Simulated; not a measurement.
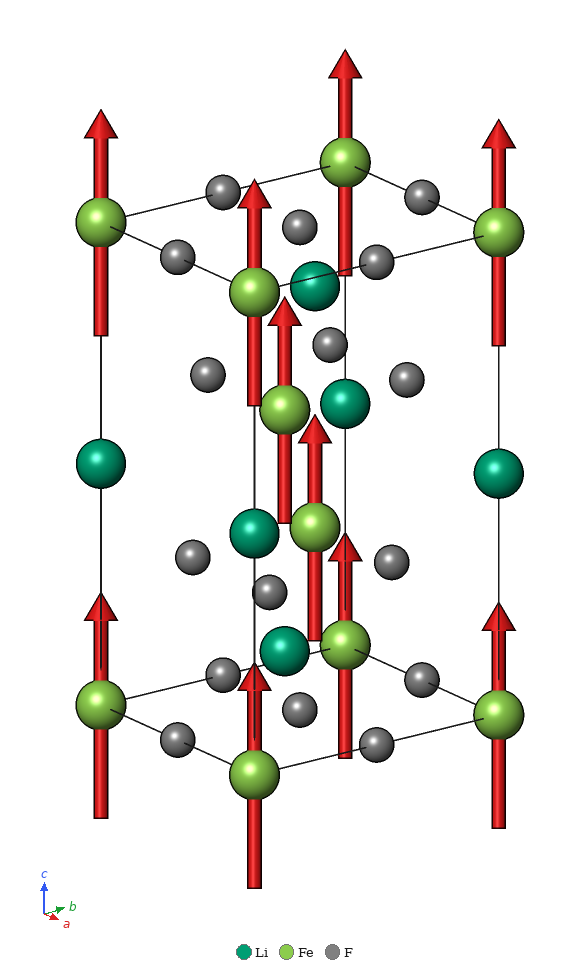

The figure gives a spheres-only picture of the atoms, viewed slightly off an axis. The wireframe shows the simulation cell. Arrows are the site magnetic moments above 0.25 μB (those induced on non-metal atoms are left out); longer means larger, and red and blue are up and down (without spin-orbit coupling the axis itself is arbitrary).

This is the state reached for LiFeF$_{3}$. All computed values are from DFT PBE, scalar-relativistic, plane waves, PAW. Settings: E_cut = 420 eV, k-points on a 12×12×6 grid, Gaussian smearing of 0.1 eV, collinear spins.

Read the magnetic state from the picture.

Ferromagnetic (within this cell). Site moments: 3 Fe +3.7 μB. The net spin moment of the whole cell is 12.0 μB, including what lies between the atoms and on sites without an arrow.

The structure was taken from a structure listed in the Materials Project, with elements exchanged, so it need not be a known form of the compound. This is the structure after a relaxation with the program, DFT PBE, scalar-relativistic, plane waves, PAW.

Timing: the PBE cell relaxation behind this (15 atoms in its input) took 2.6 min on 2 threads of Intel Xeon Platinum 8375C (Ice Lake), with a peak memory of 1.7 GiB. The command was `dft run input.yaml --threads 2 --pin off --max-ram 5120MiB --backend cpu --events-out ev --progress --plain --runs-dir out`. The host was shared, and the program was a development build.
